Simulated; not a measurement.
## What a change does: single-point calculation on W

System: W (Cccm, 8 atoms in the cell).
Method of the first run: DFT PBEsol, scalar-relativistic, plane waves, PAW, no spin polarisation.

The structure derives from an entry of the Crystallography Open Database. Text and figures count atoms from 1; the logs count them from 0 in places.

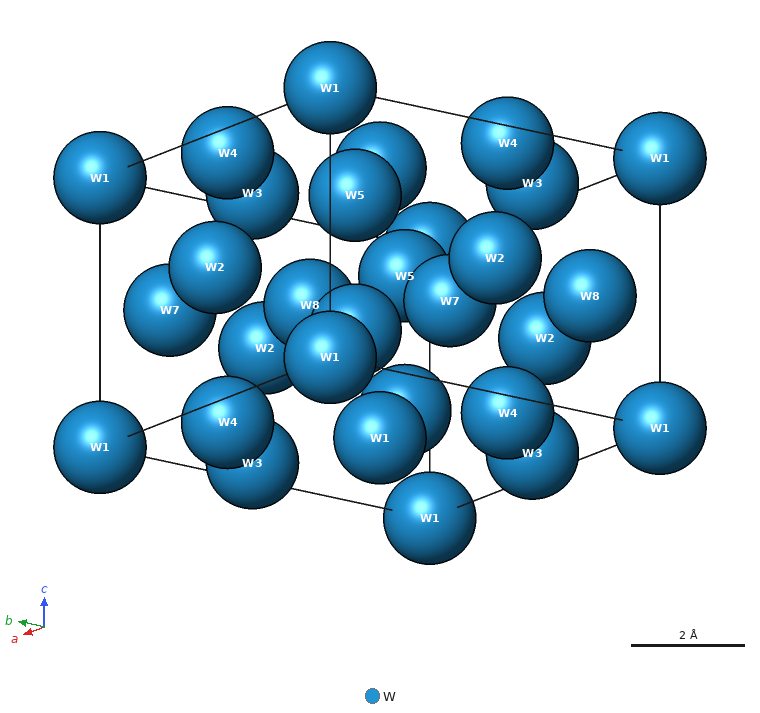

Figure 1. The structure (spheres-only view of the cell 2 times as large as that of the calculation, set on its symmetry axes, seen at an oblique angle; atoms are numbered from 1 in the order of the input).

The input, the first run:
```yaml
crystal:
  lattice:
    - [5.0320434147, 0.0, 0.0]
    - [0.0, 5.0320434147, -0.1509613024]
    - [0.0, -0.1509613024, 5.0320434147]
  atoms:
    - { symbol: W, position: [0.0, 0.0, 0.0] }
    - { symbol: W, position: [0.5, 0.5, 0.5] }
    - { symbol: W, position: [0.0, 0.5, 0.25] }
    - { symbol: W, position: [0.0, 0.5, 0.75] }
    - { symbol: W, position: [0.25, 0.0, 0.5] }
    - { symbol: W, position: [0.75, 0.0, 0.5] }
    - { symbol: W, position: [0.5, 0.75, 0.0] }
    - { symbol: W, position: [0.5, 0.25, 0.0] }
basis:
  ecutwfc: 420
kpoints:
  mp_grid: { grid: [8, 8, 8] }
hamiltonian:
  xc: pbesol
scf:
  occupations: { method: gaussian, width: 0.15 }
output:
  forces: true
  stress: true
  eigenvalues: true
```

Command:
```bash
dft run input.yaml --threads 2 --pin off --max-ram 5120MiB --backend cpu --events-out ev --progress --plain --runs-dir out
```

Hardware: 2 threads of Intel Xeon @ 2.50GHz (Skylake/Cascade Lake), 189 GiB of memory available, shared host.

Output, shortened to warnings, some set-up lines, iterations and results (the first run):
```
Basis set: ecut = 420 eV, 2483 PW (Γ), exchange–correlation on 72×72×72 points (8 copies of the dense FFT grid, shifted against one another)
Symmetry: 8 space group operations
k-points: 105 of 512
Initial density: superposition of atomic densities (neutral atoms: chi_scale 0, normalization atom), corrected by the library's trained network
[...]
SCF iter   1: F=—  HF=-82051.654497 eV  |F-HF|=—  |Δ(HF+E_count)|=         —  Δρ=4.98e-3  dr2=2.42e-2  ethr=1.77e-3  ⟨swp⟩=4.2  Hψ=26534  notcnv=0
SCF iter   2: F=—  HF=-82051.649455 eV  |F-HF|=—  |Δ(HF+E_count)|=   5.04e-3  Δρ=2.72e-3  dr2=4.84e-3  ethr=2.16e-5  ⟨swp⟩=1.4  Hψ=8364  notcnv=0
SCF iter   3: F=—  HF=-82051.648209 eV  |F-HF|=—  |Δ(HF+E_count)|=   1.25e-3  Δρ=7.48e-4  dr2=7.15e-4  ethr=4.32e-6  ⟨swp⟩=2.1  Hψ=8695  notcnv=0
SCF iter   4: F=—  HF=-82051.648062 eV  |F-HF|=—  |Δ(HF+E_count)|=   1.48e-4  Δρ=1.08e-4  dr2=9.59e-6  ethr=6.39e-7  ⟨swp⟩=2.0  Hψ=9148  notcnv=0
SCF iter   5: F=—  HF=-82051.647976 eV  |F-HF|=—  |Δ(HF+E_count)|=   8.56e-5  Δρ=2.20e-5  dr2=1.16e-6  ethr=8.56e-9  ⟨swp⟩=2.0  Hψ=9447  notcnv=0
SCF iter   6: F=-82051.647976 eV  HF=-82051.647976 eV  |F-HF|=7.69e-8  |Δ(HF+E_count)|=   1.83e-7  Δρ=6.26e-6  dr2=9.80e-8  ethr=8.93e-11  ⟨swp⟩=8.1  Hψ=31261  notcnv=0
SCF 1 converged in 6 iterations: F = -82051.647976 eV  dr2 = 9.80e-8
SCF converged after 6 iterations
Free energy (F): -82051.647976 eV
Harris-Foulkes:  -82051.647976 eV  (|F-HF|=7.69e-8)
Internal energy: -82051.622543 eV  (E = F + TS)
E sigma→0 (E₀):  -82051.635259 eV
Entropy (-TS):   -0.025433 eV (-3.179 meV/atom)
Fermi energy:    22.138228 eV
--- Per-component energies (eV) ---
  E_band       = -680.109099
  E_kinetic    = 3603.757696
  E_local      = -4895.574192  (includes V_loc(G=0)·N_el)
  E_nonlocal   = 25.840491
  E_hartree    = 1756.468698
  E_xc         = -2122.340822
  E_vxc        = -1909.818393  (∫ρ·V_xc dr)
  E_paw        = -67488.845628  (= ΣΔE_a)
  E_vpaw       = -1017.249260  (= ΣTr[D̂ρ^β])
  E_aug_tail   = -0.000515  (compensation charges beyond the density's cutoff)
  E_ewald      = -12932.702608
  E_core_change = 1.774337  (= ΣΔE_core)
  E_smearing   = -0.025433  (= −TS)
  E_closure    = 0.000000  (closes the sum)
  Σ components = -82051.647976   (vs F -82051.647976, Δ=0.00e0)
--- Forces (eV/Å), atoms counted from 1 ---
  atom   1  W      0.00000000     0.00000000     0.00000000
  atom   2  W      0.00000000     0.00000000     0.00000000
  atom   3  W     -0.00000000    -0.02196308     0.01291731
  atom   4  W     -0.00000000     0.02196308    -0.01291731
  atom   5  W      0.00000000     0.00000000    -0.00000000
  atom   6  W      0.00000000    -0.00000000    -0.00000000
  atom   7  W      0.00000000     0.01291731    -0.02196308
  atom   8  W      0.00000000    -0.01291731     0.02196308
  max |Σ_I F_I| component: 1.04e-17 eV/Å
--- Stress (GPa, compression-positive) ---
        0.006540      -0.000000      -0.000000
       -0.000000       0.838944       6.292983
       -0.000000       6.292983       0.838944
  P = ⅓ Tr σ = 0.5615 GPa (5.615 kbar)
```

For the second run the input was changed thus:
```diff
-    - [0.0, 5.0320434147, -0.1509613024]
-    - [0.0, -0.1509613024, 5.0320434147]
+    - [0.0, 5.0320434147, 0.1320911396]
+    - [0.0, 0.1320911396, 5.0320434147]
```

How does the second run compare with the first run?

With the same functional and potentials, the second run lies 4.4 meV per atom lower. The number of SCF iterations is the same. The plane waves at Γ go from 2483 to 2499.

Output, shortened to warnings, some set-up lines, iterations and results (the second run):
```
Basis set: ecut = 420 eV, 2499 PW (Γ), exchange–correlation on 72×72×72 points (8 copies of the dense FFT grid, shifted against one another)
Symmetry: 8 space group operations
k-points: 105 of 512
Initial density: superposition of atomic densities (neutral atoms: chi_scale 0, normalization atom), corrected by the library's trained network
[...]
SCF iter   1: F=—  HF=-82051.689787 eV  |F-HF|=—  |Δ(HF+E_count)|=         —  Δρ=5.01e-3  dr2=2.44e-2  ethr=1.77e-3  ⟨swp⟩=4.2  Hψ=26529  notcnv=0
SCF iter   2: F=—  HF=-82051.684719 eV  |F-HF|=—  |Δ(HF+E_count)|=   5.07e-3  Δρ=2.73e-3  dr2=4.85e-3  ethr=2.18e-5  ⟨swp⟩=1.4  Hψ=8354  notcnv=0
SCF iter   3: F=—  HF=-82051.683468 eV  |F-HF|=—  |Δ(HF+E_count)|=   1.25e-3  Δρ=7.55e-4  dr2=7.23e-4  ethr=4.33e-6  ⟨swp⟩=2.1  Hψ=8636  notcnv=0
SCF iter   4: F=—  HF=-82051.683320 eV  |F-HF|=—  |Δ(HF+E_count)|=   1.48e-4  Δρ=1.07e-4  dr2=8.68e-6  ethr=6.45e-7  ⟨swp⟩=2.0  Hψ=9145  notcnv=0
SCF iter   5: F=—  HF=-82051.683233 eV  |F-HF|=—  |Δ(HF+E_count)|=   8.66e-5  Δρ=1.97e-5  dr2=8.73e-7  ethr=7.75e-9  ⟨swp⟩=2.0  Hψ=9750  notcnv=0
SCF iter   6: F=-82051.683233 eV  HF=-82051.683233 eV  |F-HF|=7.17e-8  |Δ(HF+E_count)|=   1.30e-7  Δρ=5.78e-6  dr2=8.84e-8  ethr=8.93e-11  ⟨swp⟩=9.8  Hψ=29983  notcnv=0
SCF 1 converged in 6 iterations: F = -82051.683233 eV  dr2 = 8.84e-8
SCF converged after 6 iterations
Free energy (F): -82051.683233 eV
Harris-Foulkes:  -82051.683233 eV  (|F-HF|=7.17e-8)
Internal energy: -82051.658103 eV  (E = F + TS)
E sigma→0 (E₀):  -82051.670668 eV
Entropy (-TS):   -0.025130 eV (-3.141 meV/atom)
Fermi energy:    22.127915 eV
--- Per-component energies (eV) ---
  E_band       = -680.732745
  E_kinetic    = 3603.588798
  E_local      = -4895.992100  (includes V_loc(G=0)·N_el)
  E_nonlocal   = 25.767248
  E_hartree    = 1756.446095
  E_xc         = -2122.301352
  E_vxc        = -1909.765411  (∫ρ·V_xc dr)
  E_paw        = -67488.818204  (= ΣΔE_a)
  E_vpaw       = -1017.220998  (= ΣTr[D̂ρ^β])
  E_aug_tail   = -0.000507  (compensation charges beyond the density's cutoff)
  E_ewald      = -12932.122419
  E_core_change = 1.774337  (= ΣΔE_core)
  E_smearing   = -0.025130  (= −TS)
  E_closure    = 0.000000  (closes the sum)
  Σ components = -82051.683233   (vs F -82051.683233, Δ=0.00e0)
--- Forces (eV/Å), atoms counted from 1 ---
  atom   1  W     -0.00000000    -0.00000000     0.00000000
  atom   2  W      0.00000000     0.00000000     0.00000000
  atom   3  W     -0.00000000     0.02211799     0.01023397
  atom   4  W     -0.00000000    -0.02211799    -0.01023397
  atom   5  W      0.00000000     0.00000000     0.00000000
  atom   6  W      0.00000000    -0.00000000    -0.00000000
  atom   7  W     -0.00000000     0.01023397     0.02211799
  atom   8  W     -0.00000000    -0.01023397    -0.02211799
  max |Σ_I F_I| component: 1.21e-17 eV/Å
--- Stress (GPa, compression-positive) ---
       -0.003236       0.000000       0.000000
        0.000000       0.642493      -5.489190
       -0.000000      -5.489190       0.642493
  P = ⅓ Tr σ = 0.4273 GPa (4.273 kbar)
```

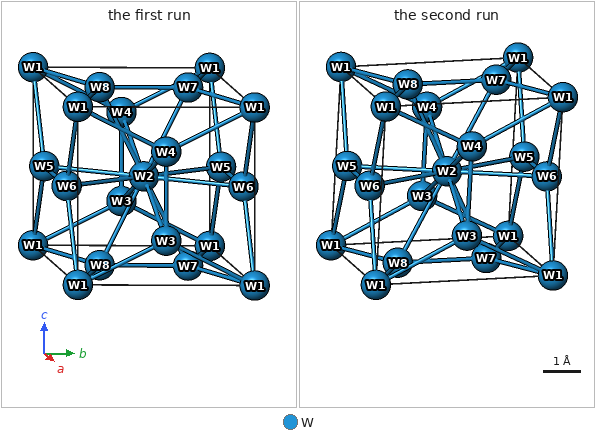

Figure 2. The two input geometries at one scale (ball-and-stick view of the cell of the calculation, seen slightly off an axis). No atom moves by more than 0.005 Å relative to the cell. The drawn cell changes at constant volume: a stays at 5.032 Å, b = c stay at 5.034 Å, α 93.4° → 87.0°. Among the contacts that change: W1–W3 2.881 → 2.754 Å.

The two runs side by side:

| quantity | the first run | the second run |
| --- | --- | --- |
| outcome | converged | converged |
| free energy per atom (eV) | −10256.4560 | −10256.4604 |
| energy per atom, smearing taken to zero (eV) | −10256.4544 | −10256.4588 |
| gap on the mesh (eV) | 0.00 | 0.00 |
| pressure (GPa) | 0.56 | 0.43 |
| largest force (eV/Å) | 0.025 | 0.024 |
| SCF iterations | 6 | 6 |
| irreducible k-points | 105 | 105 |
| plane waves at Γ | 2483 | 2499 |
| wall time (shared host) | 44 s | 40 s |

For both runs: Spin–orbit coupling is left out, which matters for W.
